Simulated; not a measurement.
## GaAs: single-point calculation (part 1 of 2)

GaAs (F-43m, 32 atoms in the cell), computed with DFT PBE, scalar-relativistic, plane waves, PAW, no spin polarisation.

The structure derives from a Materials Project entry. It belongs to a series of runs on one base structure; here: the perfect crystal in a cell of 32 atoms.

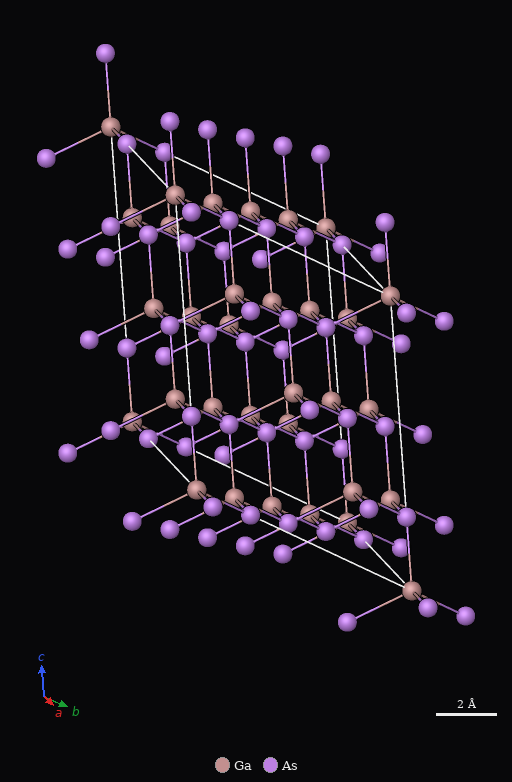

Fig. 1: The structure (ball-and-stick view of the cell of the calculation, seen slightly off an axis; bonded neighbours outside the cell are drawn too).

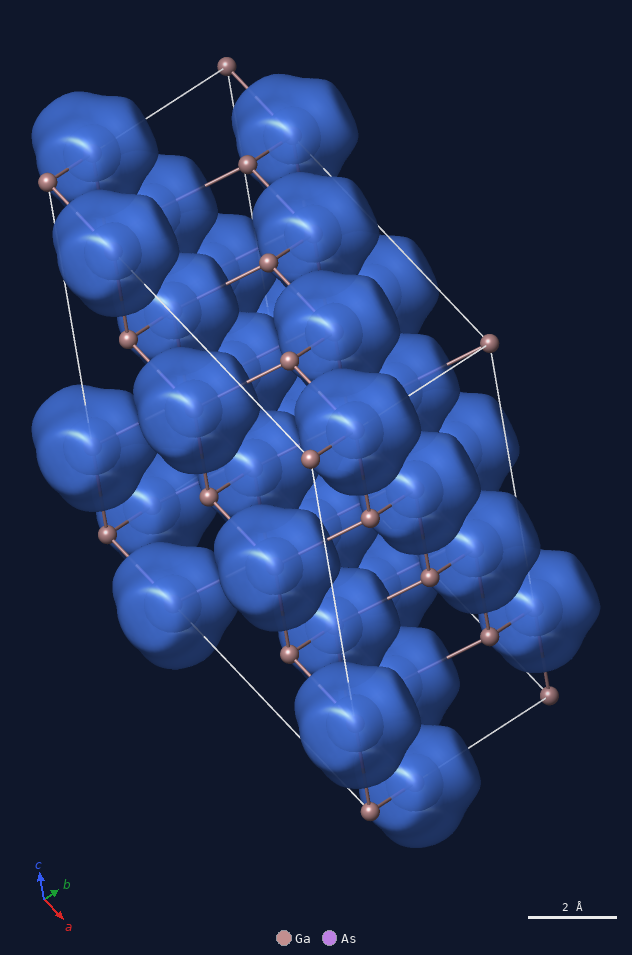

Fig. 2: Isosurface of the ELF at 0.55 (blue), seen slightly off an axis. Only the valence region is drawn (cores and ρ < 0.01 e/Å³ removed). Sticks mark near contacts. The outline is the calculation cell. Values along some short contacts: The plotted fields are those of the smooth pseudo-waves, so they aren't physical inside the PAW spheres.

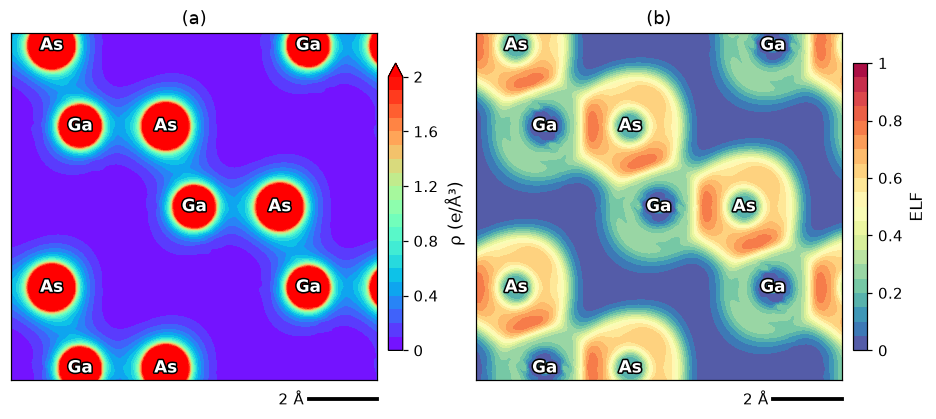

Fig. 3: (a) valence charge density (pseudo); (b) ELF on the (010) plane of the calculation cell. Atoms in the plane: Ga and As. Ga–As (2.49 Å): ρ at the midpoint is about 0.45 e/Å³; the ELF peaks at about 0.80 between the atoms, as expected for localised, shared-pair bonding. The density dies away to nearly zero in the voids. The strong features right at Ga lie inside the PAW spheres (semicore, d or f shells) and say nothing about bonding.

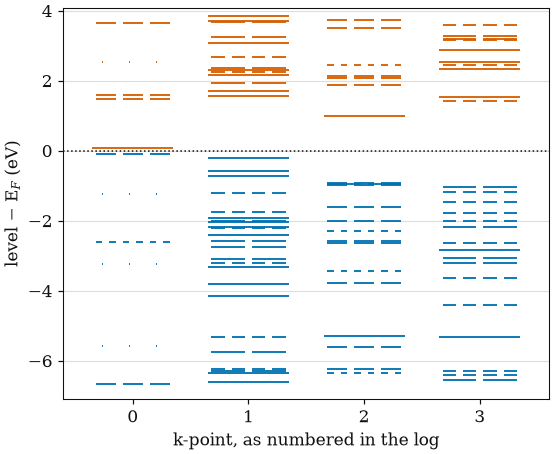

Fig. 4: Kohn–Sham levels near the Fermi level (dotted) at the few k-points that the log prints; levels within 0.02 eV of each other stand side by side. Among these points the highest filled and lowest empty levels are 0.16 eV apart, which is the gap on the mesh.

The input and output of the run follow.

## Input file
```yaml
crystal:
  lattice:
    - [-5.7459815093, -5.7459815093, 5.7459815093]
    - [5.7459815093, 5.7459815093, 5.7459815093]
    - [-5.7459815093, 5.7459815093, -5.7459815093]
  atoms:
    - { symbol: Ga, position: [0.25, 0.5, 0.25] }
    - { symbol: Ga, position: [0.5, 0.5, 0.0] }
    - { symbol: Ga, position: [0.25, 0.75, 0.0] }
    - { symbol: Ga, position: [0.75, 0.5, 0.75] }
    - { symbol: Ga, position: [0.5, 0.75, 0.75] }
    - { symbol: Ga, position: [0.25, 0.0, 0.75] }
    - { symbol: Ga, position: [0.0, 0.5, 0.5] }
    - { symbol: Ga, position: [0.75, 0.75, 0.5] }
    - { symbol: Ga, position: [0.5, 0.0, 0.5] }
    - { symbol: Ga, position: [0.25, 0.25, 0.5] }
    - { symbol: Ga, position: [0.0, 0.75, 0.25] }
    - { symbol: Ga, position: [0.75, 0.0, 0.25] }
    - { symbol: Ga, position: [0.5, 0.25, 0.25] }
    - { symbol: Ga, position: [0.0, 0.0, 0.0] }
    - { symbol: Ga, position: [0.75, 0.25, 0.0] }
    - { symbol: Ga, position: [0.0, 0.25, 0.75] }
    - { symbol: As, position: [0.0, 0.25, 0.0] }
    - { symbol: As, position: [0.25, 0.25, 0.75] }
    - { symbol: As, position: [0.0, 0.5, 0.75] }
    - { symbol: As, position: [0.5, 0.25, 0.5] }
    - { symbol: As, position: [0.25, 0.5, 0.5] }
    - { symbol: As, position: [0.0, 0.75, 0.5] }
    - { symbol: As, position: [0.75, 0.25, 0.25] }
    - { symbol: As, position: [0.5, 0.5, 0.25] }
    - { symbol: As, position: [0.25, 0.75, 0.25] }
    - { symbol: As, position: [0.0, 0.0, 0.25] }
    - { symbol: As, position: [0.75, 0.5, 0.0] }
    - { symbol: As, position: [0.5, 0.75, 0.0] }
    - { symbol: As, position: [0.25, 0.0, 0.0] }
    - { symbol: As, position: [0.75, 0.75, 0.75] }
    - { symbol: As, position: [0.5, 0.0, 0.75] }
    - { symbol: As, position: [0.75, 0.0, 0.5] }
basis:
  ecutwfc: 420
  xc_grid: 2
kpoints:
  mp_grid: { grid: [3, 3, 3], shift: [0.0, 0.0, 0.0] }
hamiltonian:
  xc: pbe
scf:
  occupations: { method: gaussian, width: 0.05 }
output:
  forces: true
  stress: true
  eigenvalues: true
  write_density: true
  write_potential: true
  elf: true
  volumetric_format: npy
```

Command:
```bash
dft run input.yaml --threads 8 --pin off --max-ram 16384MiB --backend cpu --events-out ev --progress --plain --runs-dir out
```

## Log
```
Engine: dft, aarch64-unknown-linux-gnu
Pseudopotentials: kind: paw
Pseudopotential: Ga, paw, valence charge 13, recommended cutoff 420 eV (normal), Ga.paw
Pseudopotential: As, paw, valence charge 15, recommended cutoff 420 eV (normal), As.paw
Functional definition: PBE
  parameter kappa = 0.804
  parameter beta = 0.06672455060314922
  exchange = pbe_x(kappa = kappa, mu = beta*pi^2/3)
  correlation = pbe_c(beta = beta)
Crystal: 32 atoms, lattice volume = 758.844 Å³
Basis set: ecut = 420 eV, 14771 PW (Γ), exchange–correlation on 144×144×144 points (8 copies of the dense FFT grid, shifted against one another)
Bands: 269, of which v1, the nominal top of the filled ones, is band 224 counted from 1 (223 counted from 0)
Symmetry: 384 space group operations
Space group: F-43m (ITA 216), of the structure as read, at distance tolerance 9.1e-5 Å
k-points: 4 of 27 (time reversal used)
Non-local potential: Ga, projectors of the file, l = 0: 2, l = 1: 2, l = 2: 3, l = 3: 1
Non-local potential: As, projectors of the file, l = 0: 2, l = 1: 2, l = 2: 3, l = 3: 1
PAW form: soft (Blöchl's): semilocal exchange-correlation on the pseudo side does not see the compensation charge
PAW one-centre angular grid: Ga, 590 points (default); XC on 64 Gauss nodes
PAW one-centre angular grid: As, 590 points (default); XC on 64 Gauss nodes
Initial density: superposition of atomic densities (neutral atoms: chi_scale 0, normalization atom), corrected by the library's trained network
Initial wavefunctions: pseudopotential atomic-orbital guess
Functional: x = pbe(κ = 0.804, μ = 0.2195149727645171), c = pbe(β = 0.06672455060314922)
SCF iter   1: F=—  HF=-138237.769490 eV  |F-HF|=—  |Δ(HF+E_count)|=         —  Δρ=1.87e-3  dr2=4.82e-2  ethr=1.77e-3  ⟨swp⟩=5.8  Hψ=3746  notcnv=0  defer=23
preconditioner: auto → Resta (q_TF=auto, 2.499 Å⁻¹)  ε∞=3.6  [insulator: Δε(μ)=0.148 eV  Ē_g=14.283 eV  σ=0.050 eV  W_gap=0.96  n_scr=200 (ndim 8)  ℏωp=22.9 eV  f_vac=0.101  D(μ)=0.31/eV (n_scr^D=0)  ε∞_Penn≈3.6]
SCF iter   2: F=—  HF=-138237.745667 eV  |F-HF|=—  |Δ(HF+E_count)|=   2.38e-2  Δρ=1.04e-3  dr2=1.27e-2  ethr=1.07e-5  ⟨swp⟩=2.0  Hψ=1806  notcnv=0  defer=35
SCF iter   3: F=—  HF=-138237.745451 eV  |F-HF|=—  |Δ(HF+E_count)|=   2.16e-4  Δρ=5.66e-4  dr2=2.64e-3  ethr=2.83e-6  ⟨swp⟩=2.0  Hψ=1492  notcnv=0  defer=35
SCF iter   4: F=—  HF=-138237.744662 eV  |F-HF|=—  |Δ(HF+E_count)|=   7.89e-4  Δρ=2.12e-4  dr2=4.89e-4  ethr=5.89e-7  ⟨swp⟩=2.0  Hψ=1492  notcnv=0  defer=35
SCF iter   5: F=—  HF=-138237.745072 eV  |F-HF|=—  |Δ(HF+E_count)|=   4.10e-4  Δρ=8.00e-5  dr2=4.18e-5  ethr=1.09e-7  ⟨swp⟩=2.0  Hψ=1492  notcnv=0  defer=35
SCF iter   6: F=—  HF=-138237.744798 eV  |F-HF|=—  |Δ(HF+E_count)|=   2.74e-4  Δρ=1.49e-5  dr2=1.63e-6  ethr=9.32e-9  ⟨swp⟩=2.0  Hψ=1812  notcnv=0  defer=35
SCF iter   7: F=—  HF=-138237.744799 eV  |F-HF|=—  |Δ(HF+E_count)|=   9.46e-7  Δρ=6.86e-6  dr2=2.68e-7  ethr=3.65e-10  ⟨swp⟩=2.0  Hψ=1813  notcnv=0  defer=35
SCF iter   8: F=-138237.744799 eV  HF=-138237.744799 eV  |F-HF|=4.84e-8  |Δ(HF+E_count)|=   8.90e-7  Δρ=1.37e-6  dr2=1.32e-8  ethr=2.23e-11  ⟨swp⟩=12.8  Hψ=7591  notcnv=0
SCF 1 converged in 8 iterations: F = -138237.744799 eV  dr2 = 1.32e-8
  greatest PAW one-centre occupation: 0.999 electrons in one spin orbital (limit 2), on the As atom at site 31 (counted from 0), in its partial waves of l = 2
SCF converged after 8 iterations
Free energy (F): -138237.744799 eV
Harris-Foulkes:  -138237.744799 eV  (|F-HF|=4.84e-8)
Internal energy: -138237.744509 eV  (E = F + TS)
E sigma→0 (E₀):  -138237.744654 eV
Entropy (-TS):   -0.000290 eV (-0.009 meV/atom)
Fermi energy:    7.624452 eV
--- Per-component energies (eV) ---
  E_band       = -5240.705957
  E_kinetic    = 3490.733152
  E_local      = -63772.927017  (includes V_loc(G=0)·N_el)
  E_nonlocal   = -3932.135914
  E_hartree    = 32018.871977
  E_xc         = -2365.147083
  E_vxc        = -2185.832445  (∫ρ·V_xc dr)
  E_paw        = -61190.966270  (= ΣΔE_a)
  E_vpaw       = -2878.279615  (= ΣTr[D̂ρ^β])
  E_aug_tail   = -0.001724  (compensation charges beyond the density's cutoff)
  E_ewald      = -42486.171629
  E_smearing   = -0.000290  (= −TS)
  E_closure    = -0.000000  (closes the sum)
  Σ components = -138237.744799   (vs F -138237.744799, Δ=0.00e0)
--- Forces (eV/Å), atoms counted from 1 ---
  atom   1  Ga     0.00000000    -0.00000000    -0.00000000
  atom   2  Ga     0.00000000    -0.00000000    -0.00000000
  atom   3  Ga     0.00000000    -0.00000000     0.00000000
  atom   4  Ga     0.00000000    -0.00000000     0.00000000
  atom   5  Ga     0.00000000    -0.00000000     0.00000000
  atom   6  Ga     0.00000000    -0.00000000    -0.00000000
  atom   7  Ga     0.00000000    -0.00000000    -0.00000000
  atom   8  Ga     0.00000000    -0.00000000     0.00000000
  atom   9  Ga     0.00000000    -0.00000000    -0.00000000
  atom  10  Ga     0.00000000    -0.00000000    -0.00000000
  atom  11  Ga     0.00000000    -0.00000000    -0.00000000
  atom  12  Ga     0.00000000    -0.00000000    -0.00000000
  atom  13  Ga     0.00000000    -0.00000000    -0.00000000
  atom  14  Ga     0.00000000    -0.00000000    -0.00000000
  atom  15  Ga     0.00000000    -0.00000000    -0.00000000
  atom  16  Ga     0.00000000    -0.00000000    -0.00000000
  atom  17  As    -0.00000000     0.00000000    -0.00000000
  atom  18  As    -0.00000000     0.00000000    -0.00000000
  atom  19  As    -0.00000000    -0.00000000    -0.00000000
  atom  20  As    -0.00000000     0.00000000     0.00000000
  atom  21  As    -0.00000000     0.00000000     0.00000000
  atom  22  As    -0.00000000    -0.00000000    -0.00000000
  atom  23  As    -0.00000000     0.00000000     0.00000000
  atom  24  As    -0.00000000     0.00000000     0.00000000
  atom  25  As    -0.00000000     0.00000000    -0.00000000
  atom  26  As    -0.00000000     0.00000000    -0.00000000
  atom  27  As    -0.00000000    -0.00000000     0.00000000
  atom  28  As     0.00000000     0.00000000    -0.00000000
  atom  29  As    -0.00000000     0.00000000    -0.00000000
  atom  30  As    -0.00000000    -0.00000000    -0.00000000
  atom  31  As    -0.00000000     0.00000000     0.00000000
  atom  32  As    -0.00000000     0.00000000     0.00000000
  max |Σ_I F_I| component: 1.20e-16 eV/Å
--- Stress (GPa, compression-positive) ---
       -0.046183       0.000000       0.000000
       -0.000000      -0.046183      -0.000000
       -0.000000      -0.000000      -0.046183
  P = ⅓ Tr σ = -0.0462 GPa (-0.462 kbar)
--- Band table (eV) ---
```

Time and hardware: the PBE single point behind this (32 atoms in its input) took 25 s of wall time on 8 threads of Arm Neoverse V1, with a peak memory of 3.6 GiB. The host was shared with other jobs. The program was a development build.
